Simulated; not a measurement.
System: In18Se18F (cell with a defect).

```
CELL_PARAMETERS angstrom
-7.55473 6.20779 4.18160
7.55473 6.20779 -4.18160
-2.73039 -6.20779 -8.41589
ATOMIC_POSITIONS crystal
In 0.78481 0.95524 0.40300
In 0.78444 0.62780 0.07790
In 0.77457 0.27693 0.72855
In 0.45163 0.95398 0.72855
In 0.44776 0.61820 0.40300
In 0.45011 0.29346 0.07790
In 0.11328 0.94439 0.05767
In 0.11491 0.61992 0.73483
In 0.11271 0.29269 0.40541
In 0.54837 0.37935 0.60478
In 0.54989 0.03987 0.25543
In 0.55224 0.71514 0.93033
In 0.21519 0.37809 0.93033
In 0.22543 0.05641 0.60478
In 0.21556 0.70554 0.25543
In 0.88672 0.38894 0.27566
In 0.88729 0.04064 0.92793
In 0.88509 0.71342 0.59851
Se 0.02234 0.68255 0.35999
Se 0.00687 0.33420 0.01645
Se 0.01356 0.00794 0.68831
Se 0.68037 0.67475 0.68831
Se 0.67745 0.33765 0.35999
Se 0.68226 0.00959 0.01645
Se 0.34577 0.67374 0.01950
Se 0.34068 0.35361 0.69429
Se 0.34101 0.99570 0.33671
Se 0.31963 0.65858 0.64502
Se 0.31774 0.32374 0.31688
Se 0.32255 0.99568 0.97334
Se 0.97766 0.65079 0.97334
Se 0.98644 0.32539 0.64502
Se 0.99313 0.99914 0.31688
Se 0.65423 0.65960 0.31383
Se 0.65899 0.33763 0.99662
Se 0.65932 0.97973 0.63905
F 0.50000 0.16667 0.66667
```

The program warned that a starting moment wasn't kept; spin-polarised, but the moments vanished.

These are results of DFT PBE+D3(BJ), scalar-relativistic, plane waves, PAW, not measurements.

> What will maps of the valence pseudo-density and electron localisation function show?

In–In (2.82 Å): ρ is about 0.31 e/Å³ halfway; the ELF reaches about 0.55 near the midpoint.
In–Se (2.72 Å): ρ is about 0.35 e/Å³ halfway; the ELF is about 0.50 at the midpoint.

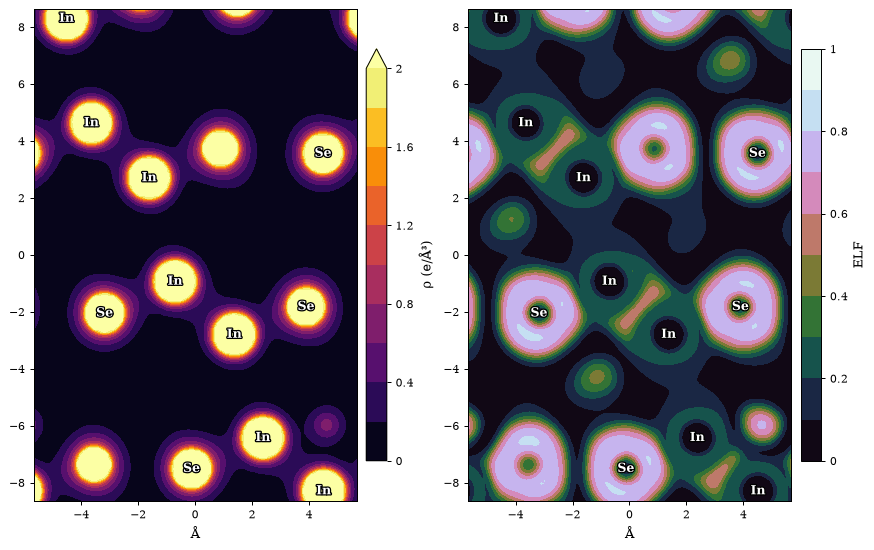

Computed valence pseudo-density and electron localisation function on the (011) plane of the calculation cell, in this order. Atoms just off the plane (Se, 0.3 Å away and F, 0.8 Å away) can leave unmarked features too.

Core electrons are frozen (PAW), and the valence fields are smoothed inside the atomic spheres.

Timing: the PBE+D3(BJ) relaxation behind this (37 atoms in its input) took 2.5 min (wall time) on 4 threads of AMD EPYC 9R45 (Zen 5), with a peak memory of 5.7 GiB. The command was `dft run input.yaml --threads 4 --pin off --max-ram 10240MiB --backend cpu --events-out ev --progress --plain --runs-dir out`. The host was shared with other jobs. The program was a development build.
